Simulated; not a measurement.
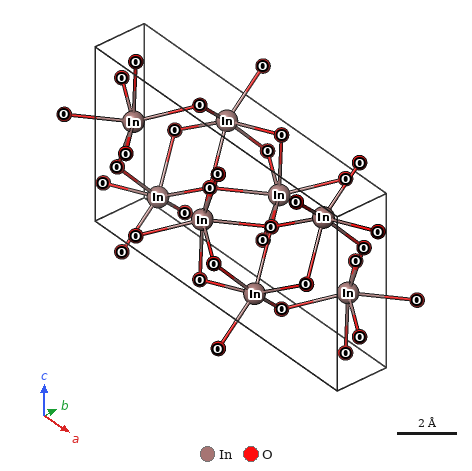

Ball-and-stick representation of a periodic structure, projected slightly off an axis. One conventional unit cell is framed, with atoms on its boundary repeated. Some atoms of the next cells are drawn as well. Cell: a = 10.245 Å, b = 5.462 Å, c = 6.008 Å, α = 90.00°, β = 122.15°, γ = 90.00°.

Description:

The formula is In2O3. It takes space group C2/c (No. 15) on a base-centred monoclinic lattice. The cell comprises 4 formula units: 8 In, 12 O. Each In atom has six O at about 2.1 to 2.4 Å around it. O is linked to four In at about 2.1 to 2.4 Å. Not all metal-metal contacts are counted. The bonds build a three-dimensional framework.

The structure comes from a structure as deposited in the Crystallography Open Database. The cell was then strained or its atoms displaced on purpose. It went into a calculation with the program.

At this level of theory the run's own cell isn't at rest (stretched, at -18 GPa), so its distances can differ from those at equilibrium, the more so the softer the solid.

Run time: the LDA single point behind this (10 atoms in its input) needed 30 s (wall time) on 2 threads of Intel Xeon at 2.5 GHz (Skylake/Cascade Lake), with a peak memory of 0.67 GiB. The host was shared, and the program was a development build.
